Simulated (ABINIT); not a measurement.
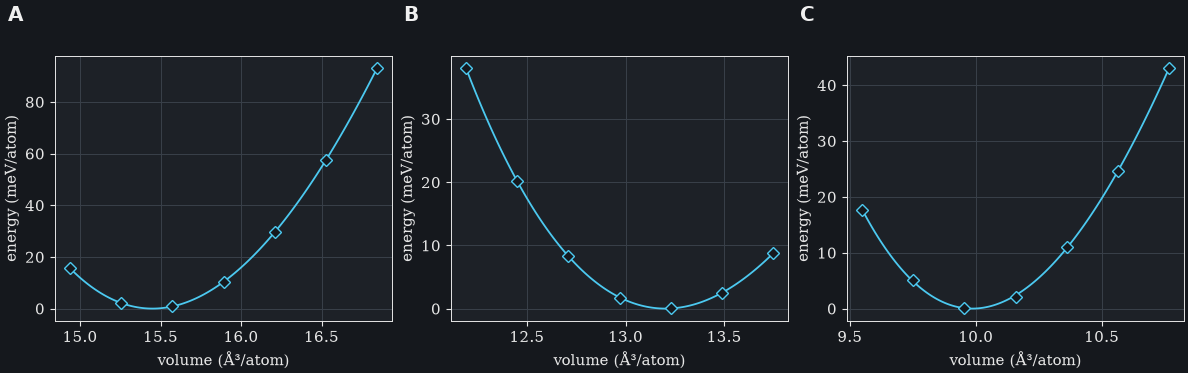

Each panel shows the energy against volume for one of these solids: CdO, Fm-3m (No. 225); Mo, Im-3m (No. 229); TiC, Fm-3m (No. 225).

Calculation (ABINIT 10.8.3): plane-wave DFT, no spin polarisation; energies at scaled volumes of the given cell, shape and fractions fixed, counted from the fit's minimum, third-order Birch-Murnaghan fit. Level: PBE with D4.

**Match the panels to the solids.**

A is Mo (energy from 0.88 meV/atom to 92.99 meV/atom, V0 15.45 Å³/atom, B0 277 GPa); B is CdO (energy from 0.04 meV/atom to 38.05 meV/atom, V0 13.2 Å³/atom, B0 134 GPa); C is TiC (energy from 0.05 meV/atom to 43.00 meV/atom, V0 9.986 Å³/atom, B0 268 GPa).

For CdO, limits of the calculation: pressures at fixed basis lie under the slope of the energies.

For Mo, limits of the calculation: pressures at fixed basis lie under the slope of the energies.

For TiC, limits of the calculation: pressures at fixed basis lie under the slope of the energies.

Time and hardware: 3 timed runs behind this (PBE+D4 equation of state) took 57 s to 2.4 min of wall time each, on one thread of Arm Neoverse V1 or Arm Neoverse V2. The hosts were shared, so the times are rough.
